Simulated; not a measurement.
The calculation's input:

```
crystal:
  lattice:
    - [-3.6685057108, 0.0, 0.0]
    - [-1.8342528554, -3.1770191394, 0.0]
    - [0.0, 0.0, 12.6526800492]
  atoms:
    - { symbol: Sn, position: [0.3333333333, 0.3333333333, 0.2303614024] }
    - { symbol: Sn, position: [0.6666666667, 0.6666666667, 0.6908440829] }
    - { symbol: S, position: [0.6666666667, 0.6666666667, 0.347139853] }
    - { symbol: S, position: [0.3333333333, 0.3333333333, 0.8076225335] }
    - { symbol: S, position: [0.0, 0.0, 0.5738454328] }
    - { symbol: S, position: [0.0, 1.0, 0.1133627523] }
basis:
  ecutwfc: 420
kpoints:
  mp_grid: { grid: [8, 8, 3] }
hamiltonian:
  xc: pbe
  dispersion: d3bj
scf:
  occupations: { method: gaussian, width: 0.05 }
output:
  forces: true
  stress: true
  eigenvalues: true
  write_density: true
  write_potential: true
  elf: true
  volumetric_format: npy
```

Launched as:

```sh
dft run input.yaml --threads 2 --pin off --max-ram 5120MiB --backend cpu --events-out ev --progress --plain --runs-dir out
```

Below, planes, directions and counts refer to the conventional cell (a = 3.67 Å, b = 3.67 Å, c = 12.65 Å, α = 90.00°, β = 90.00°, γ = 120.00°).

Space group P3m1; a cell that goes back to a database of computed crystals (as listed there, or changed since), not necessarily the ambient phase.

Computed with DFT PBE+D3(BJ), scalar-relativistic, plane waves, PAW.

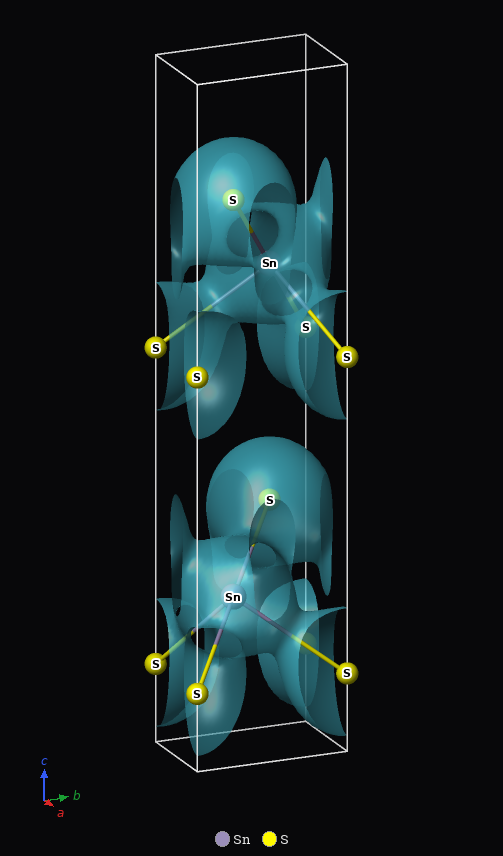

SnS₂. Isosurface of the valence pseudo-density at 0.3 e/Å³ (cyan), seen slightly off an axis. Sticks mark near contacts.

The density is the valence pseudo-density of a PAW calculation; it isn't the true density close to the nuclei.

**What does this surface tell about the bonding?**

At this value the density is joined into sheets; it holds about 80 % of the electrons treated as valence (semicore included). It bridges the shortest Sn–S (2.58 Å) contacts, where the density stays above the isovalue. On the grid the lowest density along these lines, outside the cores, is 0.43 e/Å³ (Sn–S, 2.58 Å).

**Metal or insulator at this level of theory?**

It is gapped, with a Kohn–Sham gap of 1.4 eV at the computed k-points (the band edges may lie off the mesh, which would make the gap smaller).

Cost: the PBE+D3(BJ) single point behind this (6 atoms in its input) needed 7.1 s on 2 threads of Intel Xeon Platinum 8488C (Sapphire Rapids), with a peak memory of 0.48 GiB. The host was shared, and the program was a development build.
